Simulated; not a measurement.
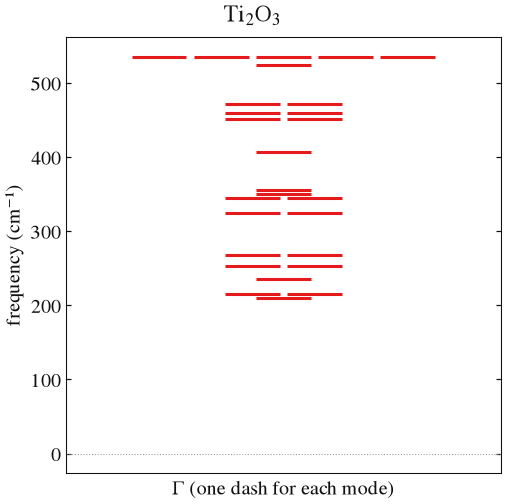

Computed with an electronic-structure code: harmonic phonon frequencies at the zone centre with atoms at rest in the given cell, without the long-range term of polar modes, the three translations left out, imaginary frequencies are negative; plane waves with PAW datasets, Γ-centred k mesh. Level: PBEsol, no spin polarisation.

| setting | value |
| --- | --- |
| wave cutoff | 420 eV |
| k mesh | 12×12×12 |
| occupations | Fermi–Dirac |
| smearing width | 0.15 eV |
| pressure | 0 GPa |
| phonon method | linear response |

Structure:
```
CELL_PARAMETERS angstrom
2.51579 1.45249 4.64818
-2.51579 1.45249 4.64818
0.00000 -2.90498 4.64818
ATOMIC_POSITIONS crystal
Ti 0.84580 0.84580 0.84580
Ti 0.65420 0.65420 0.65420
Ti 0.15420 0.15420 0.15420
Ti 0.34580 0.34580 0.34580
O 0.06162 0.43838 0.75000
O 0.75000 0.06162 0.43838
O 0.43838 0.75000 0.06162
O 0.93838 0.56162 0.25000
O 0.25000 0.93838 0.56162
O 0.56162 0.25000 0.93838
```

**Figure.** Zone-centre optical phonon frequencies (the three acoustic modes are left out) for Ti₂O₃, space group R-3c (No. 167).

No frequency is imaginary, so the structure is stable to these displacements (zone-boundary modes weren't tested here). The highest mode lies at 537.4 cm⁻¹.

Limits of the calculation: metal sensitive to the k mesh; no spin polarisation, a magnetic state may lie lower.

Run time: the PBEsol phonon run behind this took 47 min on 4 threads of Arm Neoverse V2, with a peak memory of 11 GiB. Launch command: `dft run input.yaml --threads 4 --pin off --max-ram 12288MiB --backend cpu --events-out ev --progress --plain --runs-dir out`. The host was shared, and the program was a development build.
